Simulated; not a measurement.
# Run report: CuO, band-structure calculation

CuO (4 atoms in the cell), computed with DFT PBE, scalar-relativistic, plane waves, PAW, no spin polarisation.

The structure derives from an entry of the Crystallography Open Database. Figures and captions count atoms from 1; the log counts them from 0 in places.

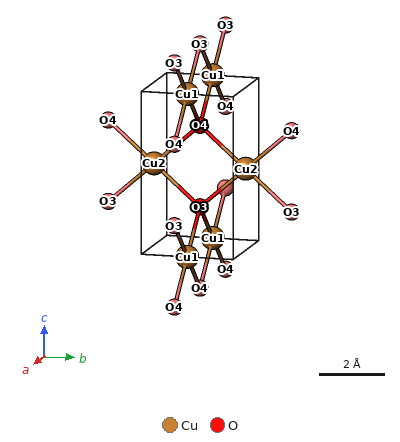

Fig. 1: The input geometry (ball-and-stick view of the cell of the calculation, seen slightly off an axis; neighbours outside the cell are drawn fainter; atoms are numbered from 1 in the order of the input). An atom can appear more than once, as a periodic image. Near neighbours in the periodic cell (some may lie outside the picture): Cu has 4 O at 1.96 Å; O has 4 Cu at 1.96 Å.

**Key numbers**

| quantity | value |
| --- | --- |
| outcome | converged |
| space group (tolerance 0.01 Å) | Cccm (66) |
| electrons treated | 50 |
| free energy | −14382.5704 eV |
| Fermi energy | 10.698 eV |
| gap on the k-point mesh | none (metallic) |
| pressure | 0.00 GPa |
| largest force (length of the vector) | under 0.001 eV/Å |
| hardware | 1 thread of Intel Xeon @ 2.50GHz (Skylake/Cascade Lake), 189 GiB of memory available, shared host |
| wall time | 5.1 min |
| peak memory | 1.3 GiB |

**Notes**

The run has no spin polarisation, so a magnetic state may lie lower.

**Input file**
```yaml
crystal:
  lattice:
    - [2.0814198443, -2.082418997, 0.1629647992]
    - [2.0814198443, 2.082418997, 0.1629647992]
    - [-0.4035310904, 0.0, 5.1352739957]
  atoms:
    - { symbol: Cu, position: [0.0, 0.5, 0.0] }
    - { symbol: Cu, position: [0.5, 0.0, 0.5] }
    - { symbol: O, position: [0.5000828534, 0.4999171466, 0.25] }
    - { symbol: O, position: [0.4999171466, 0.5000828534, 0.75] }
basis:
  ecutwfc: 420
kpoints:
  mp_grid: { grid: [14, 14, 8] }
  band_path:
    path:
      - [[0.0, 0.0, 0.0], [-0.49871544, 0.49871544, 0.0]]
      - [[-0.50128456, -0.49871544, 0.0], [-0.5, -0.5, 0.0], [0.0, 0.0, 0.0], [-0.5, -0.5, 0.5], [-0.50134171, -0.49865829, 0.5]]
      - [[-0.49865829, 0.49865829, 0.5], [0.0, 0.0, 0.5], [0.0, 0.0, 0.0]]
      - [[-0.5, 0.0, 0.5], [0.0, 0.0, 0.0], [-0.5, 0.0, 0.0]]
    npoints: 14
hamiltonian:
  xc: pbe
scf:
  occupations: { method: gaussian, width: 0.1 }
  n_extra_bands: 10
output:
  forces: true
  stress: true
  eigenvalues: true
  populations: true
  dos: { projected: true, de: 0.02, nscf_kmesh: { grid: [21, 21, 12] } }
  bader: true
  write_density: true
  write_potential: true
  elf: true
  volumetric_format: npy
```

Launched with:
```bash
dft run input.yaml --threads 1 --pin off --max-ram 2560MiB --backend cpu --events-out ev --progress --plain --runs-dir out
```

**Output**
```
scf.n_extra_bands = 10 over 25 filled bands (N_el = 50.0): the run solves 35 bands
Engine: dft, x86_64-unknown-linux-gnu
Pseudopotentials: kind: paw
Pseudopotential: Cu, paw, valence charge 19, recommended cutoff 420 eV (normal), Cu.paw
Pseudopotential: O, paw, valence charge 6, recommended cutoff 420 eV (normal), O.paw
Functional definition: PBE
  parameter kappa = 0.804
  parameter beta = 0.06672455060314922
  exchange = pbe_x(kappa = kappa, mu = beta*pi^2/3)
  correlation = pbe_c(beta = beta)
Crystal: 4 atoms, lattice volume = 44.790 Å³
Basis set: ecut = 420 eV, 845 PW (Γ), exchange–correlation on 40×40×72 points (8 copies of the dense FFT grid, shifted against one another)
Bands: 35, of which v1, the nominal top of the filled ones, is band 25 counted from 1 (24 counted from 0)
Symmetry: 4 space group operations
Space group: C2/c (ITA 15), of the structure as read, at distance tolerance 3.6e-5 Å
k-points: 429 of 1568
Non-local potential: Cu, projectors of the file, l = 0: 3, l = 1: 2, l = 2: 3, l = 3: 1
Non-local potential: O, projectors of the file, l = 0: 2, l = 1: 2, l = 2: 1
PAW form: soft (Blöchl's): semilocal exchange-correlation on the pseudo side does not see the compensation charge
PAW one-centre angular grid: Cu, 590 points (default); XC on 64 Gauss nodes
PAW one-centre angular grid: O, 110 points (default); XC on 64 Gauss nodes
Initial density: superposition of atomic densities (neutral atoms: chi_scale 0, normalization atom), corrected by the library's trained network
Initial wavefunctions: pseudopotential atomic-orbital guess
Functional: x = pbe(κ = 0.804, μ = 0.2195149727645171), c = pbe(β = 0.06672455060314922)
SCF iter   1: F=—  HF=-14382.571046 eV  |F-HF|=—  |Δ(HF+E_count)|=         —  Δρ=5.59e-3  dr2=4.53e-3  ethr=1.77e-3  ⟨swp⟩=4.9  Hψ=55079  notcnv=0  defer=173
preconditioner: auto → LDOS  [metal: Δε(μ)=0.008 eV  Ē_g=15.201 eV  σ=0.100 eV  W_gap=0.05  n_scr=16 (ndim 8)  ℏωp=32.4 eV  f_vac=0.049  D(μ)=2.55/eV (n_scr^D=20)  β→1.0]
SCF iter   2: F=—  HF=-14382.570608 eV  |F-HF|=—  |Δ(HF+E_count)|=   4.38e-4  Δρ=1.62e-3  dr2=4.80e-4  ethr=9.07e-6  ⟨swp⟩=2.0  Hψ=25395  notcnv=0  defer=333
SCF iter   3: F=—  HF=-14382.570525 eV  |F-HF|=—  |Δ(HF+E_count)|=   8.23e-5  Δρ=5.90e-4  dr2=9.57e-5  ethr=9.60e-7  ⟨swp⟩=2.0  Hψ=20942  notcnv=0  defer=333
SCF iter   4: F=—  HF=-14382.570382 eV  |F-HF|=—  |Δ(HF+E_count)|=   1.43e-4  Δρ=5.67e-4  dr2=9.12e-5  ethr=1.91e-7  ⟨swp⟩=2.0  Hψ=24339  notcnv=0  defer=333
SCF iter   5: F=—  HF=-14382.570369 eV  |F-HF|=—  |Δ(HF+E_count)|=   1.38e-5  Δρ=2.92e-4  dr2=2.32e-5  ethr=1.82e-7  ⟨swp⟩=1.0  Hψ=13619  notcnv=0  defer=333
SCF iter   6: F=—  HF=-14382.570364 eV  |F-HF|=—  |Δ(HF+E_count)|=   4.26e-6  Δρ=7.96e-5  dr2=1.74e-6  ethr=4.63e-8  ⟨swp⟩=2.2  Hψ=16681  notcnv=0  defer=333
SCF iter   7: F=-14382.570364 eV  HF=-14382.570364 eV  |F-HF|=3.55e-8  |Δ(HF+E_count)|=   2.88e-7  Δρ=1.14e-5  dr2=3.62e-8  ethr=2.00e-10  ⟨swp⟩=9.8  Hψ=105329  notcnv=0
SCF 1 converged in 7 iterations: F = -14382.570364 eV  dr2 = 3.62e-8
  greatest PAW one-centre occupation: 1.000 electrons in one spin orbital (limit 2), on the Cu atom at site 1 (counted from 0), in its partial waves of l = 0
```

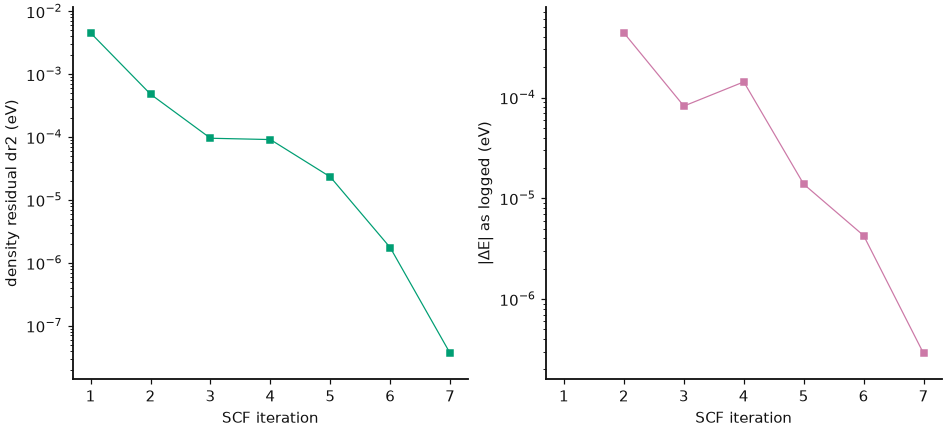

Fig. 2: Convergence of the self-consistent field: density residual dr2 and size of the energy change against the SCF iteration. The residual falls at every step.

```
NSCF: frozen V_eff on 130 k-points
NSCF: frozen V_eff on 1397 k-points
SCF converged after 7 iterations
Free energy (F): -14382.570364 eV
Harris-Foulkes:  -14382.570364 eV  (|F-HF|=3.55e-8)
Internal energy: -14382.557429 eV  (E = F + TS)
E sigma→0 (E₀):  -14382.563897 eV
Entropy (-TS):   -0.012935 eV (-3.234 meV/atom)
Fermi energy:    10.698316 eV
--- Per-component energies (eV) ---
  E_band       = -934.362158
  E_kinetic    = 941.020136
  E_local      = -10195.967110  (includes V_loc(G=0)·N_el)
  E_nonlocal   = 876.020984
  E_hartree    = 4412.996564
  E_xc         = -323.247780
  E_vxc        = -414.858460  (∫ρ·V_xc dr)
  E_paw        = -3637.432097  (= ΣΔE_a)
  E_vpaw       = -966.555167  (= ΣTr[D̂ρ^β])
  E_aug_tail   = 0.005529  (compensation charges beyond the density's cutoff)
  E_ewald      = -6455.953655
  E_smearing   = -0.012935  (= −TS)
  E_closure    = -0.000000  (closes the sum)
  Σ components = -14382.570364   (vs F -14382.570364, Δ=0.00e0)
--- Forces (eV/Å), atoms counted from 1 ---
  atom   1  Cu     0.00000000     0.00000000     0.00000000
  atom   2  Cu    -0.00000000    -0.00000000    -0.00000000
  atom   3  O     -0.00000000     0.00022686     0.00000000
  atom   4  O      0.00000000    -0.00022686    -0.00000000
  max |Σ_I F_I| component: 1.01e-28 eV/Å
--- Stress (GPa, compression-positive) ---
       -0.019170      -0.000000      -0.000098
       -0.000000       0.022111       0.000000
       -0.000098       0.000000       0.007446
  P = ⅓ Tr σ = 0.0035 GPa (0.035 kbar)
--- Band table (eV; the first three rows and the last of 429) ---
  k-point 0: bands = ["-102.0054", "-102.0051", "-59.4996", "-59.4996", "-59.4656", "-59.4603", "-59.1623", "-59.1623", "-9.0812", "-7.7775", "2.6274", "5.2866", "5.2918", "6.9949", "7.2249", "7.2253", "7.4444", "7.7391", "8.2334", "8.3220", "8.3241", "8.3406", "8.4309", "8.8002", "11.3511", "11.3572", "12.0363", "16.7185", "17.8997", "23.7920", "25.0140", "25.0169", "25.3322", "26.3941", "26.4355"]
  k-point 1: bands = ["-102.0054", "-102.0051", "-59.4996", "-59.4996", "-59.4654", "-59.4605", "-59.1623", "-59.1623", "-9.0398", "-7.8383", "2.7808", "5.2920", "5.2969", "6.9891", "7.1454", "7.1455", "7.4278", "7.4451", "8.2888", "8.3440", "8.4275", "8.4489", "8.4512", "8.7619", "11.2842", "11.2900", "12.2589", "16.2172", "18.5353", "23.8426", "25.0829", "25.0927", "25.0938", "26.3789", "26.3823"]
  k-point 2: bands = ["-102.0054", "-102.0052", "-59.4996", "-59.4996", "-59.4649", "-59.4611", "-59.1623", "-59.1623", "-8.9192", "-8.0050", "3.2205", "5.3052", "5.3090", "6.5485", "6.9931", "6.9931", "7.1872", "7.4411", "8.3342", "8.3537", "8.4176", "8.6612", "8.7306", "8.7332", "11.1071", "11.1121", "12.7900", "15.4794", "19.6528", "23.9983", "24.4309", "25.2948", "25.2957", "25.9028", "26.3394"]
  k-point 428: bands = ["-102.0043", "-102.0043", "-59.5100", "-59.5100", "-59.4610", "-59.4610", "-59.1705", "-59.1705", "-7.7550", "-7.7550", "4.8881", "4.8881", "5.0151", "5.0151", "5.3233", "5.3233", "7.8297", "7.8297", "8.3574", "8.3574", "8.8019", "8.8019", "9.2836", "9.2836", "10.1751", "10.1751", "14.6467", "14.6467", "20.9831", "20.9831", "22.0375", "22.0375", "26.0636", "26.0636", "26.8597"]
--- Löwdin populations: 4 sites ---
  site symbol       q [e]
     0     Cu     18.0142
     1     Cu     18.0142
     2      O      6.8759
     3      O      6.8759
  spilling = 0.004396 (of n_electrons = 50.000000)
--- Bader charges: 4 sites ---
  site symbol  charge [e]  shift [e]
     0     Cu      0.9730     0.0062
     1     Cu      0.9730     0.0062
     2      O     -0.9730     0.0062
     3      O     -0.9730     0.0062
  estimated error of the sums over rays = 2.4e-4 e
```

**File bader_charges.tsv**
```
# site	symbol	x_ang	y_ang	z_ang	partial_charge_e	electrons	volume_ang3	relative_density_drop	shared_charge_e	partial_wave_shift_e
# quadrature_error_electrons = 2.4e-4
0	Cu	1.0407	1.0412	0.0815	0.97299	28.02701	11.33	-	0.97299	0.00619
1	Cu	0.8389	-1.0412	2.6491	0.97300	28.02700	11.33	-	0.97300	0.00619
2	O	1.9805	-0.0003	1.4468	-0.97300	8.97300	11.07	-	-0.97300	0.00619
3	O	1.7788	0.0003	4.0144	-0.97298	8.97298	11.07	-	-0.97298	0.00619
```

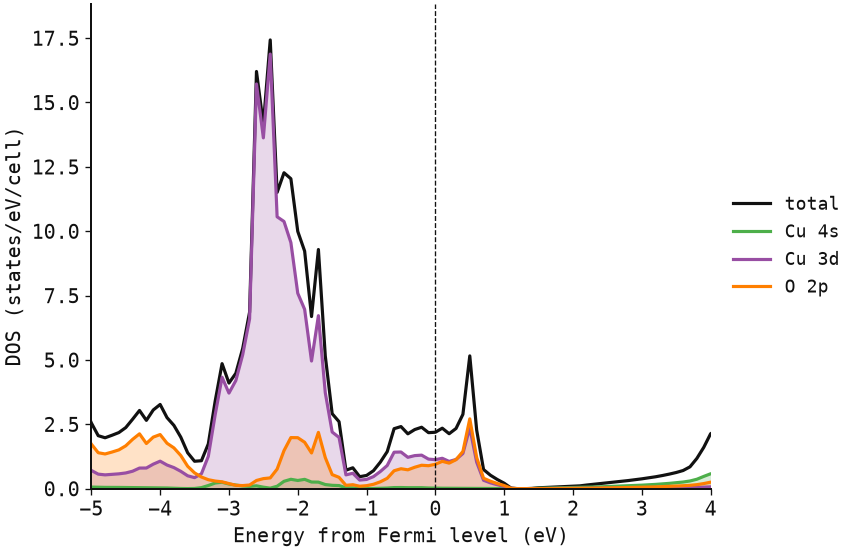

Fig. 3: Density of states (projected on Löwdin-orthogonalised atomic shells), with energies from the Fermi level. There are states at the Fermi level: a metal at this level of theory.

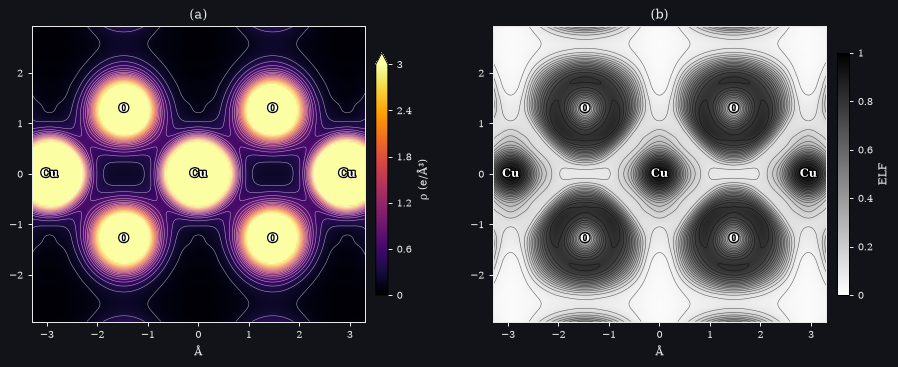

Fig. 4: (a) valence charge density (pseudo); (b) ELF on the (100) plane of the conventional cell. Atoms in the plane: Cu and O. Cu–O (1.96 Å): ρ is about 0.64 e/Å³ halfway; the ELF is about 0.20 at the midpoint; no shared pair; the contact is polar. Away from the nuclei the density in this plane falls to 0.03 e/Å³ at its lowest. The strong features right at Cu lie inside the PAW spheres (semicore, d or f shells) and say nothing about bonding. The plotted fields are those of the smooth pseudo-waves, so they aren't physical inside the PAW spheres.

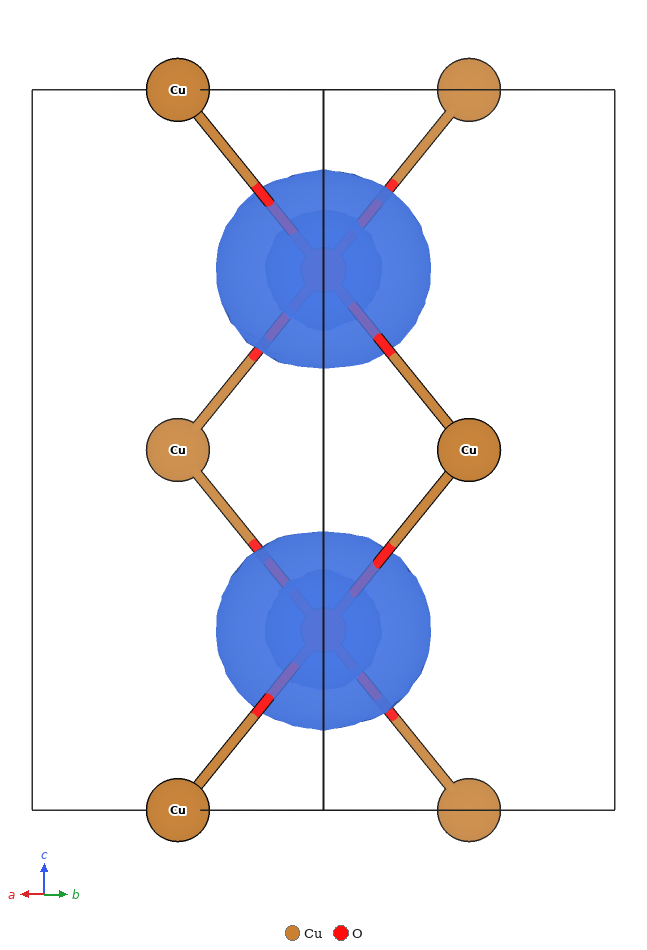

Fig. 5: Isosurface of the electron localisation function at 0.75 (blue), seen along [110]. Core shells and regions of very low density are left out. Sticks mark near contacts. The outline is the cell set on symmetry axes. Values along some short contacts: Cu–O (1.96 Å): the ELF is about 0.20 at the midpoint; a polar contact without a shared pair, in a metal.
